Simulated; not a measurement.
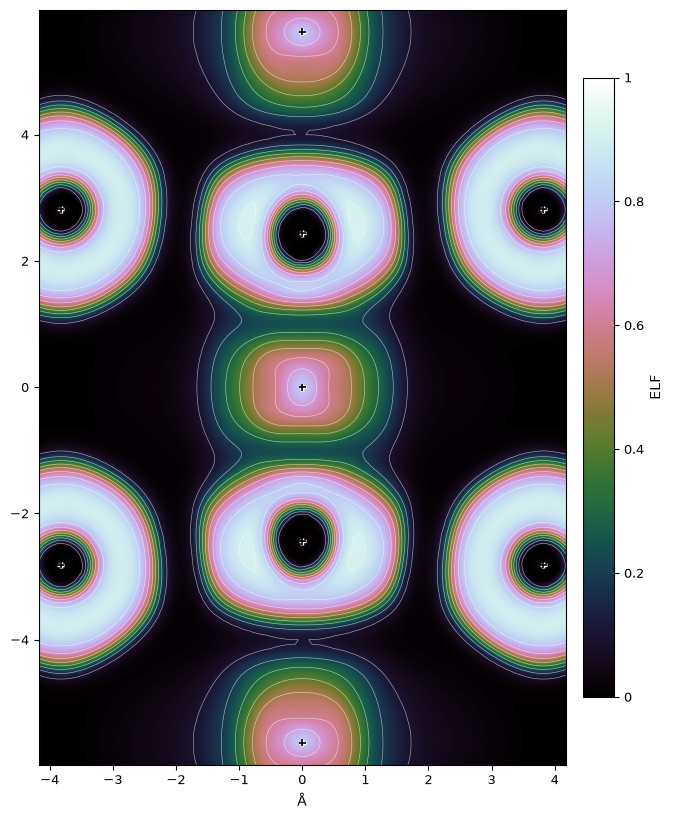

The ELF on a plane through atoms (crosses mark nuclei in the plane).

Theory: Kohn-Sham DFT of a periodic cell, PBEsol, built-in PAW.

Candidates:
A. LiH, a = 4.07 Å, b = 4.07 Å, c = 4.07 Å, α = 90.00°, β = 90.00°, γ = 90.00°. Space group Fm-3m; computed pressure about −2 GPa in this cell.
B. CsAuBr₃, a = 7.65 Å, b = 7.65 Å, c = 11.26 Å, α = 90.00°, β = 90.00°, γ = 90.00°. Space group I4/mmm.

### Which system is this?

Candidate B: CsAuBr₃ on the (010) plane of the conventional cell, which holds Au, Cs and Br. Au–Br (2.44 Å): the ELF is about 0.40 at the midpoint. Cs–Br (3.84 Å): the ELF is about 0.05 at the midpoint (a closed-shell, largely ionic contact).

Time and hardware: of two timed runs behind this, the shorter took 0.43 s of wall time and the longer 29 s, on 2 to 4 threads of AMD EPYC 7R13 (Zen 3) or Intel Xeon 6975P-C (Granite Rapids). Shared hosts; development build.
